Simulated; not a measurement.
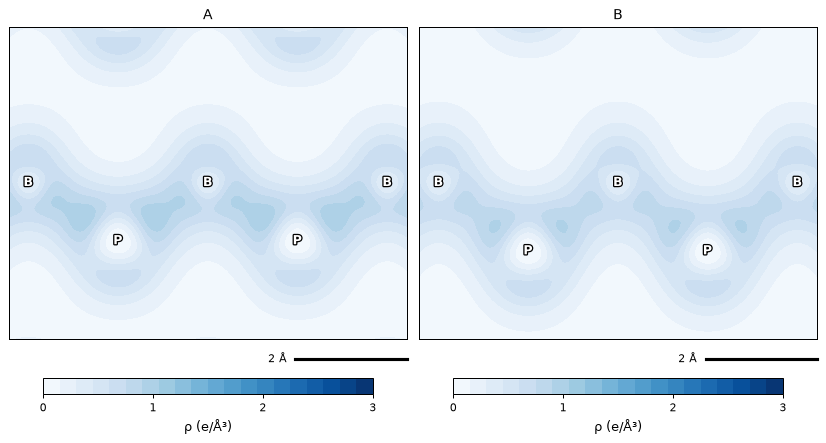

BP. The valence pseudo-density of two cells that differ in size and shape, on the (011̄) plane of each (indices in the axes of the calculation cell), at one length scale and on one colour scale: B has 12.5 Å³ an atom and A 10.7.

Space group I-4m2.

Theory: DFT PBE, scalar-relativistic, plane waves, PAW.

The density is the valence pseudo-density of a PAW calculation; it isn't the true density close to the nuclei.

The larger cell:

```
B P
1.0
     0.00000    2.45052    2.08748
     2.45052    0.00000    2.08748
     2.45052    2.45052    0.00000
B P
1 1
Direct
  0.00000 0.00000 0.00000
  0.75000 0.75000 0.75000
```

The smaller cell: a = 3.219 Å, b = 3.219 Å, c = 2.952 Å, α = 62.71°, β = 62.71°, γ = 54.59°.

### What changes from the larger cell to the smaller?

From the larger cell to the smaller, the shortest B–P contact goes from 2.02 to 1.92 Å, and the density at its midpoint from 0.82 to 0.95 e/Å³; the pressure goes from −10 to 18 GPa.

Of two timed runs behind this (PBE single point; inputs of 2 atoms), the shorter took 2.1 s of wall time and the longer 2.2 s, on one thread of Intel Xeon Platinum 8488C (Sapphire Rapids). The hosts were shared, and the program was a development build.
